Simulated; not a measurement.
Run report: VS, single-point calculation (part 1 of 2)

The run: single-point calculation of VS (Pnma, 8 atoms in the cell). Method and program: DFT PBE+U, scalar-relativistic, plane waves, PAW, Ueff = 8 eV on V atom 1 d; Ueff = 8 eV on V atom 2 d; Ueff = 8 eV on V atom 3 d; Ueff = 8 eV on V atom 4 d, spin-polarised.

The structure derives from an entry of the Crystallography Open Database. It belongs to a series of runs on one base structure; here: from atoms, default search. Figures and captions count atoms from 1; the log counts them from 0 in places.

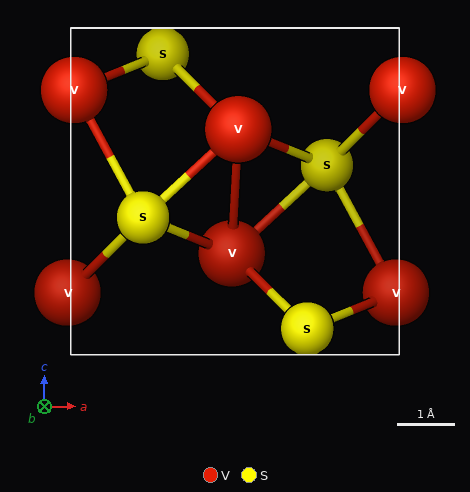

The structure (ball-and-stick view of the cell of the calculation, along the b axis).

## The input
```yaml
crystal:
  lattice:
    - [5.85399982, 0.0, 0.0]
    - [0.0, 3.3099999, 0.0]
    - [0.0, 0.0, 5.82499982]
  atoms:
    - { symbol: V, position: [0.01, 0.25, 0.81], spin: 3.0 }
    - { symbol: V, position: [0.49, 0.75, 0.31], spin: -3.0 }
    - { symbol: V, position: [0.51, 0.25, 0.69], spin: -3.0 }
    - { symbol: V, position: [0.99, 0.75, 0.19], spin: 3.0 }
    - { symbol: S, position: [0.22, 0.25, 0.42] }
    - { symbol: S, position: [0.28, 0.75, 0.92] }
    - { symbol: S, position: [0.72, 0.25, 0.08] }
    - { symbol: S, position: [0.78, 0.75, 0.58] }
basis:
  ecutwfc: 420
  ecutrho_ratio: 4
kpoints:
  mp_grid: { grid: [3, 6, 3] }
hamiltonian:
  xc: pbe
  hubbard:
    sites:
      - { site: 0, l: d, u_eff: 8.0 }
      - { site: 1, l: d, u_eff: 8.0 }
      - { site: 2, l: d, u_eff: 8.0 }
      - { site: 3, l: d, u_eff: 8.0 }
scf:
  occupations: { method: gaussian, width: 0.05 }
output:
  forces: true
  stress: true
  eigenvalues: true
  populations: true
  hubbard:
    sites:
      - { site: 0, l: d }
      - { site: 1, l: d }
      - { site: 2, l: d }
      - { site: 3, l: d }
  write_density: true
  write_potential: true
  elf: true
  volumetric_format: npy
magnetization:
  spin_polarized: true
```

Run on 4 threads of Arm Neoverse N1, 24 GiB of memory available, shared host.

Command:
```bash
dft run input.yaml --threads 4 --pin off --max-ram 6144MiB --backend cpu --events-out ev --progress --plain --runs-dir out
```

## Log
```
V: projections on atomic orbitals take those of the free atom [Ne] 3s2 3p6 3d3 4s2, of charge +0.00 (hamiltonian.pseudopotentials.projection_atoms); the dataset's partial waves leave at most 5.8e-7 of an orbital's norm unspanned inside its sphere
S: projections on atomic orbitals take those of the free atom [Ne] 3s2 3p4, of charge +0.00 (hamiltonian.pseudopotentials.projection_atoms); the dataset's partial waves leave at most 1.6e-7 of an orbital's norm unspanned inside its sphere
Engine: dft, aarch64-unknown-linux-gnu
Pseudopotentials: kind: paw
Pseudopotential: V, paw, valence charge 13, recommended cutoff 420 eV (normal), V.paw
Pseudopotential: S, paw, valence charge 6, recommended cutoff 420 eV (normal), S.paw
Functional definition: PBE
  parameter kappa = 0.804
  parameter beta = 0.06672455060314922
  exchange = pbe_x(kappa = kappa, mu = beta*pi^2/3)
  correlation = pbe_c(beta = beta)
Crystal: 8 atoms, lattice volume = 112.870 Å³
Basis set: ecut = 420 eV, 2231 PW (Γ), exchange–correlation on 80×48×80 points (8 copies of the dense FFT grid, shifted against one another)
Bands: 53, of which v1, the nominal top of the filled ones, is band 38 counted from 1 (37 counted from 0)
Symmetry: 4 space group operations
Space group: P21/m (ITA 11), of the structure as read, at distance tolerance 4.8e-5 Å
Magnetic group: BNS 62.448 (UNI 546), of the structure as read, at distance tolerance 4.8e-5 Å
k-points: 20 of 54
Non-local potential: V, projectors of the file, l = 0: 3, l = 1: 2, l = 2: 3, l = 3: 1
Non-local potential: S, projectors of the file, l = 0: 2, l = 1: 2, l = 2: 2
PAW form: soft (Blöchl's): semilocal exchange-correlation on the pseudo side does not see the compensation charge
PAW one-centre angular grid: V, 590 points (default); XC on 64 Gauss nodes
PAW one-centre angular grid: S, 110 points (default); XC on 64 Gauss nodes
Initial density: superposition of atomic densities (chi_scale 0.1, normalization cell, long waves kept (reshape's long-wave potential 0.00 eV rms))
Starting moments: Σ|m| = 12 μB on 4 of 8 sites
Starting magnetic order: altermagnet, d-wave, planar spin-momentum locking; spin-degenerate planes through Γ normal to [0 0 1], [1 0 0] of the run's lattice
Initial wavefunctions: pseudopotential atomic-orbital guess
Functional: x = pbe(κ = 0.804, μ = 0.2195149727645171), c = pbe(β = 0.06672455060314922)
SCF iter   1: F=—  HF=-15237.732257 eV  |F-HF|=—  |Δ(HF+E_count)|=         —  Δρ=6.37e-2 (↑6.37e-2 ↓6.37e-2)  dr2=2.00e1  dr2_m=8.74e-1  M=-0.000 μB ∫|m|=14.791 μB  β_m=1.00  ethr=3.10e-3  ⟨swp⟩=5.8  Hψ=7958  notcnv=0  defer=43
preconditioner: auto → Kerker (q_TF=auto, 2.554 Å⁻¹)  [metal: Δε(μ)=0.035 eV  Ē_g=9.179 eV  σ=0.050 eV  W_gap=0.38  n_scr=38 (ndim 8)  ℏωp=23.2 eV  f_vac=0.000  D(μ)=10.82/eV (n_scr^D=136)]
spin=Collinear: Kerker preconditioning applied to the charge; magnetization (m = ρ↑ − ρ↓) channel mixes plain (no charge-response kernel on spin).
SCF iter   2: F=—  HF=-15238.412972 eV  |F-HF|=—  |Δ(HF+E_count)|=   6.81e-1  Δρ=3.01e-2 (↑3.01e-2 ↓3.01e-2)  dr2=5.41e0  dr2_m=1.36e-1  M=0.000 μB ∫|m|=14.413 μB  β_m=0.30  ethr=3.10e-3  ⟨swp⟩=3.0  Hψ=4171  notcnv=0  defer=382
SCF iter   3: F=—  HF=-15239.502349 eV  |F-HF|=—  |Δ(HF+E_count)|=    1.09e0  Δρ=2.83e-2 (↑2.83e-2 ↓2.83e-2)  dr2=7.37e-1  dr2_m=5.54e-1  M=0.000 μB ∫|m|=13.531 μB  β_m=0.30  ethr=3.10e-3  ⟨swp⟩=3.0  Hψ=2807  notcnv=0  defer=382
SCF iter   4: F=—  HF=-15241.574336 eV  |F-HF|=—  |Δ(HF+E_count)|=    2.07e0  Δρ=1.74e-2 (↑1.74e-2 ↓1.74e-2)  dr2=1.09e-1  dr2_m=2.84e-1  M=0.000 μB ∫|m|=13.315 μB  β_m=0.30  ethr=9.70e-4  ⟨swp⟩=2.1  Hψ=3980  notcnv=0  defer=418
SCF iter   5: F=—  HF=-15243.132371 eV  |F-HF|=—  |Δ(HF+E_count)|=    1.56e0  Δρ=1.56e-2 (↑1.56e-2 ↓1.56e-2)  dr2=1.00e-1  dr2_m=2.36e-1  M=0.000 μB ∫|m|=12.970 μB  β_m=0.30  ethr=1.43e-4  ⟨swp⟩=3.0  Hψ=2878  notcnv=0  defer=418
SCF iter   6: F=—  HF=-15244.141672 eV  |F-HF|=—  |Δ(HF+E_count)|=    1.01e0  Δρ=1.20e-2 (↑1.20e-2 ↓1.20e-2)  dr2=5.85e-3  dr2_m=1.45e-1  M=0.000 μB ∫|m|=12.813 μB  β_m=0.30  ethr=1.32e-4  ⟨swp⟩=2.4  Hψ=3461  notcnv=0  defer=410
SCF iter   7: F=—  HF=-15244.788286 eV  |F-HF|=—  |Δ(HF+E_count)|=   6.47e-1  Δρ=9.98e-3 (↑9.98e-3 ↓9.98e-3)  dr2=7.66e-3  dr2_m=1.01e-1  M=0.000 μB ∫|m|=12.629 μB  β_m=0.30  ethr=7.69e-6  ⟨swp⟩=2.9  Hψ=3952  notcnv=0  defer=416
SCF iter   8: F=—  HF=-15245.205780 eV  |F-HF|=—  |Δ(HF+E_count)|=   4.17e-1  Δρ=7.73e-3 (↑7.73e-3 ↓7.73e-3)  dr2=7.92e-3  dr2_m=5.94e-2  M=0.000 μB ∫|m|=12.517 μB  β_m=0.30  ethr=7.69e-6  ⟨swp⟩=2.8  Hψ=4097  notcnv=0  defer=414
SCF iter   9: F=—  HF=-15245.468373 eV  |F-HF|=—  |Δ(HF+E_count)|=   2.63e-1  Δρ=7.32e-3 (↑7.32e-3 ↓7.32e-3)  dr2=2.30e-2  dr2_m=5.19e-2  M=0.000 μB ∫|m|=12.357 μB  β_m=0.30  ethr=7.69e-6  ⟨swp⟩=2.7  Hψ=3955  notcnv=0  defer=400
Mixer restart at iter 9: flushing history
spin-set hold released at iteration 9 (site moments contracting): the magnetisation degrees of freedom join the quasi-Newton model from the next iteration; the mixer history was flushed
SCF iter  10: F=—  HF=-15245.642469 eV  |F-HF|=—  |Δ(HF+E_count)|=   1.74e-1  Δρ=6.17e-3 (↑6.17e-3 ↓6.17e-3)  dr2=2.62e-2  dr2_m=3.54e-2  M=0.000 μB ∫|m|=12.256 μB  β_m=0.53  ethr=7.69e-6  ⟨swp⟩=2.3  Hψ=3052  notcnv=0  defer=400
SCF iter  11: F=—  HF=-15245.927033 eV  |F-HF|=—  |Δ(HF+E_count)|=   2.85e-1  Δρ=1.53e-3 (↑1.53e-3 ↓1.53e-3)  dr2=4.46e-3  dr2_m=1.57e-3  M=0.000 μB ∫|m|=11.935 μB  β_m=0.73  ethr=7.69e-6  ⟨swp⟩=3.8  Hψ=4435  notcnv=0  defer=400
SCF iter  12: F=—  HF=-15245.935271 eV  |F-HF|=—  |Δ(HF+E_count)|=   8.24e-3  Δρ=5.51e-4 (↑5.51e-4 ↓5.51e-4)  dr2=6.41e-4  dr2_m=2.07e-4  M=0.000 μB ∫|m|=11.866 μB  β_m=0.85  ethr=5.87e-6  ⟨swp⟩=2.8  Hψ=3706  notcnv=0  defer=370
SCF iter  13: F=—  HF=-15245.936463 eV  |F-HF|=—  |Δ(HF+E_count)|=   1.19e-3  Δρ=2.62e-4 (↑2.62e-4 ↓2.61e-4)  dr2=1.54e-4  dr2_m=2.03e-5  M=0.000 μB ∫|m|=11.845 μB  β_m=0.92  ethr=8.44e-7  ⟨swp⟩=2.1  Hψ=3196  notcnv=0  defer=370
SCF iter  14: F=—  HF=-15245.936824 eV  |F-HF|=—  |Δ(HF+E_count)|=   3.60e-4  Δρ=1.52e-4 (↑1.52e-4 ↓1.52e-4)  dr2=2.83e-5  dr2_m=9.75e-6  M=0.000 μB ∫|m|=11.839 μB  β_m=0.96  ethr=2.02e-7  ⟨swp⟩=2.6  Hψ=3234  notcnv=0  defer=370
SCF iter  15: F=—  HF=-15245.937099 eV  |F-HF|=—  |Δ(HF+E_count)|=   2.75e-4  Δρ=8.10e-5 (↑8.10e-5 ↓8.09e-5)  dr2=6.33e-6  dr2_m=3.46e-6  M=0.000 μB ∫|m|=11.840 μB  β_m=0.98  ethr=3.73e-8  ⟨swp⟩=2.9  Hψ=3664  notcnv=0  defer=370
SCF iter  16: F=—  HF=-15245.937245 eV  |F-HF|=—  |Δ(HF+E_count)|=   1.46e-4  Δρ=4.12e-5 (↑4.12e-5 ↓4.12e-5)  dr2=4.43e-6  dr2_m=5.61e-7  M=0.000 μB ∫|m|=11.842 μB  β_m=0.99  ethr=8.32e-9  ⟨swp⟩=3.2  Hψ=3985  notcnv=0  defer=370
SCF iter  17: F=—  HF=-15245.937262 eV  |F-HF|=—  |Δ(HF+E_count)|=   1.70e-5  Δρ=2.14e-5 (↑2.13e-5 ↓2.14e-5)  dr2=4.54e-7  dr2_m=2.23e-7  M=0.000 μB ∫|m|=11.842 μB  β_m=1.00  ethr=5.83e-9  ⟨swp⟩=3.0  Hψ=3463  notcnv=0  defer=370
SCF iter  18: F=—  HF=-15245.937271 eV  |F-HF|=—  |Δ(HF+E_count)|=   9.03e-6  Δρ=1.39e-5 (↑1.39e-5 ↓1.38e-5)  dr2=1.95e-7  dr2_m=9.00e-8  M=0.000 μB ∫|m|=11.842 μB  β_m=1.00  ethr=5.97e-10  ⟨swp⟩=3.0  Hψ=3954  notcnv=0  defer=370
SCF iter  19: F=—  HF=-15245.937277 eV  |F-HF|=—  |Δ(HF+E_count)|=   6.59e-6  Δρ=7.58e-6 (↑7.58e-6 ↓6.95e-6)  dr2=1.75e-7  dr2_m=1.62e-8  M=0.000 μB ∫|m|=11.842 μB  β_m=1.00  ethr=1.32e-10  ⟨swp⟩=17.7  Hψ=16489  notcnv=0
SCF iter  20: F=-15245.937278 eV  HF=-15245.937278 eV  |F-HF|=8.55e-9  |Δ(HF+E_count)|=   8.57e-7  Δρ=2.71e-6 (↑2.60e-6 ↓2.71e-6)  dr2=1.92e-8  dr2_m=1.60e-9  M=0.000 μB ∫|m|=11.843 μB  ethr=1.32e-10  ⟨swp⟩=7.2  Hψ=12734  notcnv=0
SCF 1 converged in 20 iterations: F = -15245.937278 eV  dr2 = 1.92e-8
  greatest PAW one-centre occupation: 1.000 electrons in one spin orbital (limit 2), on the V atom at site 3 (counted from 0), in its partial waves of l = 1
Symmetry: 2 space group operations
k-points: 20 of 54 (time reversal used)
Initial density: read from a saved state, or passed on in memory by an earlier SCF of this step, an earlier step, the calling program or the single point that the run made first
Starting moments: Σ|m| = 12 μB on 4 of 8 sites; this step starts from the density that it was given
Initial wavefunctions: those read from a saved state, or passed on in memory by an earlier step or the calling program
iter 1 solved again at ethr=2.53e-11 eV; its pass at ethr=1.32e-6 eV (dr2=1.92e-8 eV) is discarded
```

Timing: the run behind this (8 atoms in its input) needed 44 s of wall time on 4 threads of Arm Neoverse N1. The machine was shared, and the program was a development build.
